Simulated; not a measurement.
Here is a crystal structure:

```cif
data_structure
_symmetry_space_group_name_H-M 'P 1'
_symmetry_Int_Tables_number 1
_cell_length_a 11.0992
_cell_length_b 5.0562
_cell_length_c 4.5127
_cell_angle_alpha 90.000
_cell_angle_beta 90.000
_cell_angle_gamma 90.000
_cell_volume 253.25
loop_
_atom_site_label
_atom_site_type_symbol
_atom_site_fract_x
_atom_site_fract_y
_atom_site_fract_z
_atom_site_occupancy
Si1 Si 0.62782 0.09541 0.00136 1
Si2 Si 0.87218 0.40459 0.50136 1
Si3 Si 0.87218 0.09541 0.00136 1
Si4 Si 0.62782 0.40459 0.50136 1
O1 O 0.63081 0.39327 0.85897 1
O2 O 0.00000 0.00000 0.87738 1
O3 O 0.63081 0.10673 0.35897 1
O4 O 0.86919 0.10673 0.35897 1
O5 O 0.75000 0.55942 0.39655 1
O6 O 0.75000 0.94058 0.89655 1
O7 O 0.00000 0.50000 0.37738 1
O8 O 0.86919 0.39327 0.85897 1
Si5 Si 0.12782 0.59541 0.50136 1
Si6 Si 0.37218 0.90459 0.00136 1
Si7 Si 0.37218 0.59541 0.50136 1
Si8 Si 0.12782 0.90459 0.00136 1
O9 O 0.13081 0.89327 0.35897 1
O10 O 0.50000 0.50000 0.37738 1
O11 O 0.13081 0.60673 0.85897 1
O12 O 0.36919 0.60673 0.85897 1
O13 O 0.25000 0.05942 0.89655 1
O14 O 0.25000 0.44058 0.39655 1
O15 O 0.50000 0.00000 0.87738 1
O16 O 0.36919 0.89327 0.35897 1
```

**Give a crystallographic description of this input.**

It has the composition SiO2. It belongs to space group Ima2 (No. 46) and has a body-centred orthorhombic lattice. With Z = 8, the cell contains 8 Si, 16 O. Si is coordinated by four O in a distorted tetrahedral arrangement at 1.60 to 1.64 Å. Around each O lie two Si in a bent arrangement at 1.60 to 1.64 Å. The bonds build a three-dimensional framework.

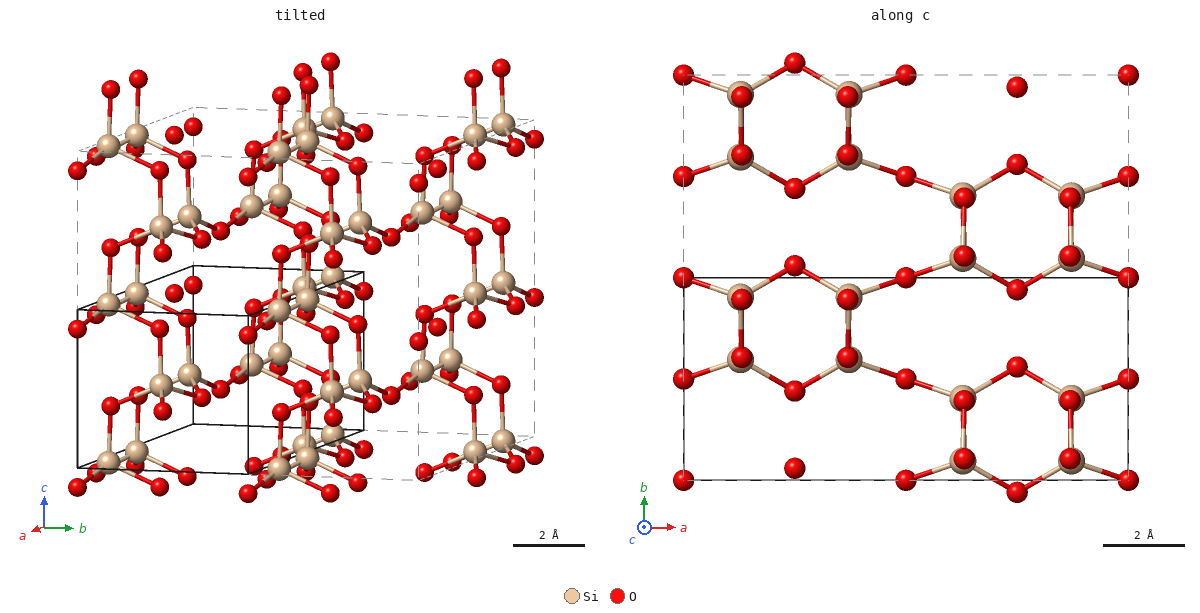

The image is a ball-and-stick drawing of a crystal, viewed slightly off an axis and along the c axis. One conventional unit cell is drawn solid; the view covers 1×2×2 cells. Some neighbours outside the box are added.

It goes back to a structure listed in the Materials Project. It was relaxed with DFT PBEsol, scalar-relativistic, plane waves, PAW under a constraint or pressure on the cell, so some stress remains.

At this level of theory the run's own cell isn't at rest (compressed, at 12 GPa), so its distances can differ from those at equilibrium, the more so the softer the solid.

Cost: the run behind this (12 atoms in its input) took 3.5 min on 2 threads of Intel Xeon Platinum 8259CL (Skylake/Cascade Lake), with a peak memory of 0.77 GiB. Command: `dft run input.yaml --threads 2 --pin off --max-ram 5120MiB --backend cpu --events-out ev --progress --plain --runs-dir out`. The host was shared with other jobs. The program was a development build.
